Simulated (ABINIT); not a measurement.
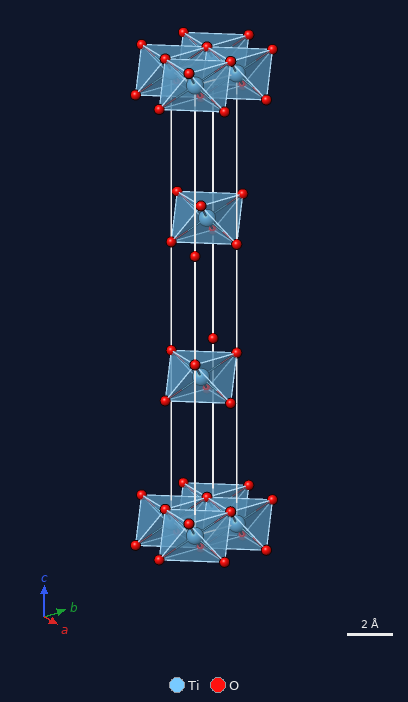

The structure as given in the input (polyhedral view of the cell 3 times as large as that of the calculation, set on its symmetry axes, seen slightly off an axis; polyhedra are completed across the faces of the cell). An atom can appear more than once, as a periodic image.

# TiO2: oneshot calculation (part 1 of 2)

- system: TiO2 (R-3m, 3 atoms in the cell)
- method: Kohn-Sham DFT of a periodic cell, LDA, PseudoDojo NC SR LDA v0.4.1 standard (ABINIT 10.8.3)

The structure derives from a Materials Project entry. The run did not end well.

### The input
```
# Datasets
ndtset 3

# Pseudopotentials
pp_dirpath "./"
pseudos "Ti.upf, O.upf"

# Structure
acell 13.5917553365 13.5917553365 13.5917553365
rprim
     0.2081810494     0.1201933849     0.9706771868
    -0.2081810494     0.1201933849     0.9706771868
     0.0000000000    -0.2403867698     0.9706771868
ntypat 2
znucl 22 8
natom 3
typat 1 2 2
xred
            0.0            0.0            0.0
   0.3795330000   0.3795330000   0.3795330000
   0.6204670000   0.6204670000   0.6204670000

# Plane-wave basis
ecut 952.398519 eV

# k points
kptopt 1
ngkpt 6 6 6
nshiftk 1
shiftk 0.0 0.0 0.0
istwfk *1

# Exchange and correlation
ixc 7

# Bands and occupations
occopt 1

# SCF cycle
nstep 80
diemac 6.0

# Output
iomode 3
prteig 0
prtebands 0

# Dataset 1: ground state
nband1 12
tolvrs1 1.0e-12
prtden1 1
prtwf1 0

# Dataset 2: empty bands at fixed density
iscf2 -2
getden2 1
nband2 24
nbdbuf2 4
tolwfr2 1.0e-12
nstep2 120
prtden2 0

# Dataset 3: self-energy
optdriver3 4
getwfk3 2
nband3 20
ecutsigx3 35.0
ecutwfn3 35.0
symsigma3 1
gwcalctyp3 5
ixc_sigma3 40
getden3 1
fftgw3 01
gw_qprange3 2
```

Launched with:
```bash
abinit run.abi > log 2>&1
```

### What the program printed
```
.Version 10.8.3 of ABINIT
 DATASET    1 : space group R-3 m (#166); Bravais hR (rhombohedral)
================================================================================
 Values of the parameters that define the memory need for DATASET  1.
     intxc =       0    ionmov =       0      iscf =       7    lmnmax =       6
     lnmax =       6     mgfft =      75  mpssoang =       3    mqgrid =    3001
     natom =       3  nloc_mem =       1    nspden =       1   nspinor =       1
    nsppol =       1      nsym =      12    n1xccc =    2501    ntypat =       2
    occopt =       1   xclevel =       1
       mpw =        3648          nfft =      421875          nkpt =          32
================================================================================
================================================================================

 DATASET    2 : space group R-3 m (#166); Bravais hR (rhombohedral)
================================================================================
 Values of the parameters that define the memory need for DATASET  2.
     intxc =       0    ionmov =       0      iscf =      -2    lmnmax =       6
     lnmax =       6     mgfft =      75  mpssoang =       3    mqgrid =    3001
     natom =       3  nloc_mem =       1    nspden =       1   nspinor =       1
    nsppol =       1      nsym =      12    n1xccc =    2501    ntypat =       2
    occopt =       1   xclevel =       1
       mpw =        3648          nfft =      421875          nkpt =          32
================================================================================
================================================================================

 DATASET    3 : space group R-3 m (#166); Bravais hR (rhombohedral)
================================================================================
 Values of the parameters that define the memory need for DATASET  3.
     intxc =       0    ionmov =       0      iscf =       7    lmnmax =       6
     lnmax =       6     mgfft =      75  mpssoang =       3    mqgrid =    3001
     natom =       3  nloc_mem =       1    nspden =       1   nspinor =       1
    nsppol =       1      nsym =      12    n1xccc =    2501    ntypat =       2
    occopt =       1   xclevel =       0
       mpw =        3648          nfft =      421875          nkpt =          32
================================================================================
================================================================================

--------------------------------------------------------------------------------
------------- Echo of variables that govern the present computation ------------
--------------------------------------------------------------------------------
 -outvars: echo values of preprocessed input variables --------
            acell      1.3591755337E+01  1.3591755337E+01  1.3591755337E+01 Bohr
              amu      4.78800000E+01  1.59994000E+01
           diemac      6.00000000E+00
             ecut1     3.50000000E+01 Hartree
             ecut2     3.50000000E+01 Hartree
             ecut3     3.50000000E+01 Hartree
         ecutsigx1     0.00000000E+00 Hartree
         ecutsigx2     0.00000000E+00 Hartree
         ecutsigx3     3.50000000E+01 Hartree
          ecutwfn1     0.00000000E+00 Hartree
          ecutwfn2     0.00000000E+00 Hartree
          ecutwfn3     3.50000000E+01 Hartree
            fftgw1         21
            fftgw2         21
            fftgw3          1
           getden1          0
           getden2          1
           getden3          1
           getwfk1          0
           getwfk2          0
           getwfk3          2
        gwcalctyp1          0
        gwcalctyp2          0
        gwcalctyp3          5
       gw_qprange1          0
       gw_qprange2          0
       gw_qprange3          2
             iscf1          7
             iscf2         -2
             iscf3          7
              ixc           7
        ixc_sigma1          1
        ixc_sigma2          1
        ixc_sigma3         40
           jdtset        1    2    3
                       outvar_i_n : Printing only first  50 k-points.
         kptrlatt        6    0    0      0    6    0      0    0    6
          kptrlen      3.39545507E+01
            natom           3
            nband1         12
            nband2         24
            nband3         20
          nbandhf          12
           nbdbuf1          0
           nbdbuf2          4
           nbdbuf3          0
           ndtset           3
            ngfft          75      75      75
             nkpt          32
           nkpthf         216
          npwsigx1          0
          npwsigx2          0
          npwsigx3       3599
            nstep1         80
            nstep2        120
            nstep3         80
             nsym          12
           ntypat           2
        optdriver1          0
        optdriver2          0
        optdriver3          4
           prtden1          1
           prtden2          0
           prtden3          1
        prtebands           0
           prteig           0
            prtwf1          0
            prtwf2          1
            prtwf3          1
            rprim      2.0818104940E-01  1.2019338490E-01  9.7067718680E-01
                      -2.0818104940E-01  1.2019338490E-01  9.7067718680E-01
                       0.0000000000E+00 -2.4038676980E-01  9.7067718680E-01
          spgroup         166
           tolvrs1     1.00000000E-12
           tolvrs2     0.00000000E+00
           tolvrs3     0.00000000E+00
           tolwfr1     0.00000000E+00
           tolwfr2     1.00000000E-12
           tolwfr3     0.00000000E+00
            typat      1  2  2
          usefock1          0
          usefock2          0
          usefock3          1
           xangst      0.0000000000E+00  0.0000000000E+00  0.0000000000E+00
                       2.5442203942E-17 -9.8058350151E-19  7.9491794614E+00
                      -2.5442203942E-17  9.8058350151E-19  1.2995453710E+01
            xcart      0.0000000000E+00  0.0000000000E+00  0.0000000000E+00
                       4.8078797489E-17 -1.8530342614E-18  1.5021772108E+01
                      -4.8078797489E-17  1.8530342614E-18  2.4557848393E+01
             xred      0.0000000000E+00  0.0000000000E+00  0.0000000000E+00
                       3.7953300000E-01  3.7953300000E-01  3.7953300000E-01
                       6.2046700000E-01  6.2046700000E-01  6.2046700000E-01
            znucl       22.00000    8.00000

================================================================================

 chkinp: Checking input parameters for consistency, jdtset=   1.

 chkinp: Checking input parameters for consistency, jdtset=   2.

 chkinp: Checking input parameters for consistency, jdtset=   3.

================================================================================
== DATASET  1 ==================================================================

--- !DatasetInfo
iteration_state: {dtset: 1, }
dimensions: {natom: 3, nkpt: 32, mband: 12, nsppol: 1, nspinor: 1, nspden: 1, mpw: 3648, }
cutoff_energies: {ecut:  35.0, pawecutdg:  -1.0, }
electrons: {nelect:   2.40000000E+01, charge:   0.00000000E+00, occopt:   1.00000000E+00, tsmear:   1.00000000E-02, }
meta: {optdriver: 0, ionmov: 0, optcell: 0, iscf: 7, paral_kgb: 0, }
...

 Exchange-correlation functional for the present dataset will be:
  LDA: Perdew-Wang 92 LSD fit to Ceperley-Alder data - ixc=7
  J.P.Perdew and Y.Wang, PRB 45, 13244 (1992)

 Real(R)+Recip(G) space primitive vectors, cartesian coordinates (Bohr,Bohr^-1):
 R(1)=  2.8295459  1.6336391 13.1932068  G(1)=  0.1767068  0.1020217  0.0252655
 R(2)= -2.8295459  1.6336391 13.1932068  G(2)= -0.1767068  0.1020217  0.0252655
 R(3)=  0.0000000 -3.2672782 13.1932068  G(3)=  0.0000000 -0.2040434  0.0252655
 Unit cell volume ucvol=  3.6591017E+02 bohr^3
 Angles (23,13,12)=  2.40315567E+01  2.40315567E+01  2.40315567E+01 degrees

 getcut: wavevector=  0.0000  0.0000  0.0000  ngfft=  75  75  75
         ecut(hartree)=     35.000   => boxcut(ratio)=   2.04462

--- Pseudopotential description ------------------------------------------------
- pspini: atom type   1  psp file is ./Ti.upf
  22.00000  12.00000  180309                  znucl, zion, pspdat
12 -1012 2 -1 1568                            pspcod,pspxc,lmax,lloc,mmax
     nproj     2     2     2

- pspini: atom type   2  psp file is ./O.upf
   8.00000   6.00000  201201                  znucl, zion, pspdat
12 -1012 2 -1 926                             pspcod,pspxc,lmax,lloc,mmax
     nproj     2     2     1

   6.57475292E+02                                ecore*ucvol(ha*bohr**3)
--------------------------------------------------------------------------------

================================================================================

--- !BeginCycle
iteration_state: {dtset: 1, }
solver: {iscf: 7, nstep: 80, nline: 4, wfoptalg: 0, }
tolerances: {tolvrs: 1.00E-12, }
...
```

The ABINIT run behind this (3 atoms in its input) was stopped at its time limit.
